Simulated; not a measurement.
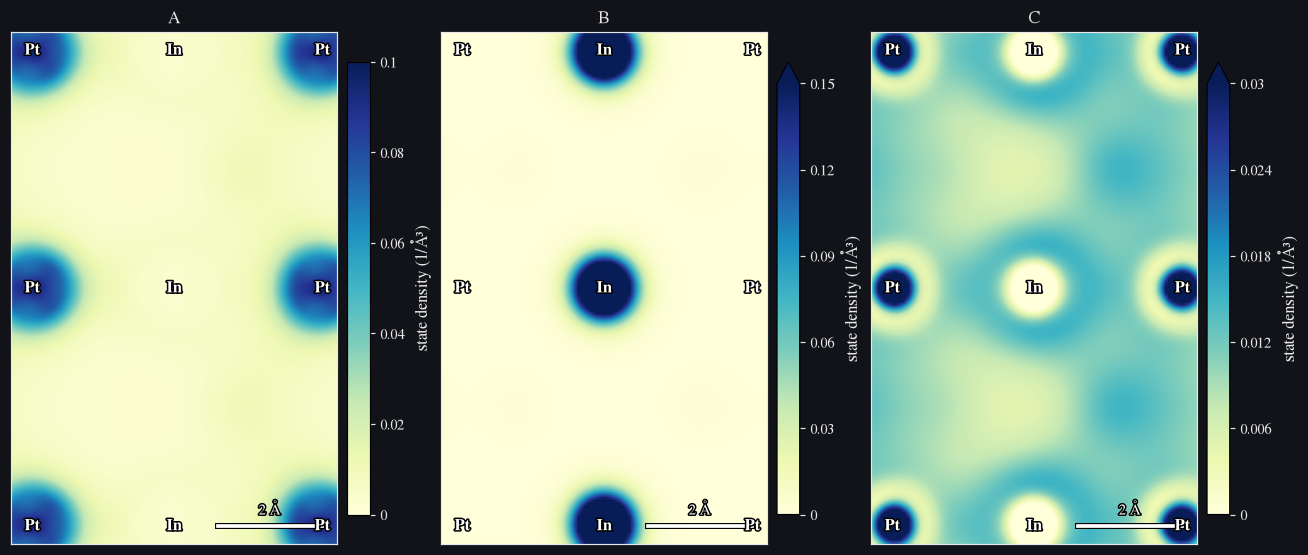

In3Pt2: densities of the states in three energy windows, on the (11̄0) plane of the conventional cell.

Space group P-3m1; the calculation finds a residual pressure of about 4 GPa at this fixed cell. Spin-orbit coupling, left out here, splits and shifts the levels of such heavy elements, by tenths of an eV up to several eV. The cell comes from a database of computed structures, not from a measurement.

Method: DFT PBE, scalar-relativistic, plane waves, PAW.

Core electrons are frozen (PAW), so the fields are smoothed inside the atomic spheres.

```
In Pt
1.0
     4.57226    0.00000    0.00000
    -2.28613    3.95969    0.00000
     0.00000    0.00000    5.57638
In Pt
3 2
Direct
  0.00000 0.00000 0.00000
  0.66667 0.33333 0.34967
  0.33333 0.66667 0.65033
  0.66667 0.33333 0.83717
  0.33333 0.66667 0.16283
```

Question: Match the panels to the energy ranges (zero at the Fermi level): −15.0 to −14.3 eV, −10.4 to −6.9 eV and −6.9 to −3.5 eV.

Answer: Panel A: −6.9 to −3.5 eV, the middle third of the occupied valence band, mainly Pt 5d (65 %), In 5p (20 %) and In 5s (10 %).
Panel B: −15.0 to −14.3 eV, a separate group of bands (semicore or deep states), mainly In 4d (over 95 %).
Panel C: −10.4 to −6.9 eV, the lower third of the occupied valence band, mainly In 5s (40 %), In 5p (30 %) and Pt 6s (20 %).
The characters are Löwdin shares on a minimal set of atomic orbitals. At the bottom of an sp band the diffuse p orbitals of such a set take a share of s-like charge between the atoms, so the p share there is overstated.

Cost: of two timed runs behind this (inputs of 5 atoms), the shorter took 8.8 s of wall time and the longer 38 s, on 2 threads of Intel Xeon at 2.7 GHz. Launch command: `dft run input.yaml --threads 2 --pin off --max-ram 4096MiB --backend cpu --events-out ev --progress --plain --runs-dir out`. The hosts were shared, so the times are rough. The program was a development build.
